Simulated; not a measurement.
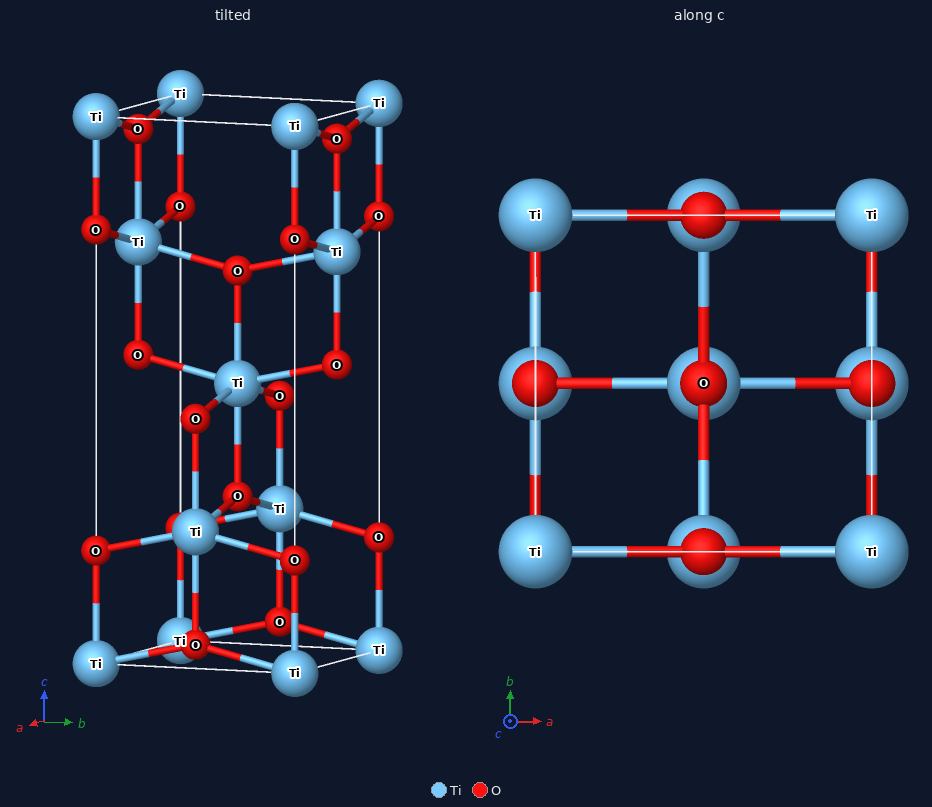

We look at a ball-and-stick model of the crystal slightly off an axis and along the c axis. The box is the conventional unit cell; atoms on or close to its faces, edges and corners are drawn wherever they repeat.

Unit-cell dimensions: a = 3.80 Å, b = 3.80 Å, c = 9.70 Å, α = 90.00°, β = 90.00°, γ = 90.00°.

Treated as bonds: O–Ti up to 2.45 Å (cut-off distances).

The composition is TiO2.

Which of the Bravais lattices applies?

Answer. Body-centred tetragonal.

Name the space group.

Answer. I4_1/amd (No. 141), with Ti on 4a and O on 8e.

To which structure type does it belong?

Answer. Anatase.

What is Ti bonded to?

Answer. Each Ti has six O at about 1.9 to 2.0 Å. Some metal-metal contacts may not be counted.

Describe the environment of the O atoms.

Answer. Three Ti at about 1.9 to 2.0 Å.

What is the topology of the bonding, in broad terms?

Answer. The bonds build a three-dimensional framework.

Origin of the cell: a structure listed in the Materials Project. The atoms were relaxed in a fixed cell with DFT PBE, scalar-relativistic, plane waves, PAW.

Run time: the PBE relaxation behind this (30 atoms in its input) took 20 s on 8 threads of Arm Neoverse V2, with a peak memory of 1.2 GiB. Command: `dft run input.yaml --threads 8 --pin off --max-ram 16384MiB --backend cpu --events-out ev --progress --plain --runs-dir out`. The host was shared with other jobs. The program was a development build.
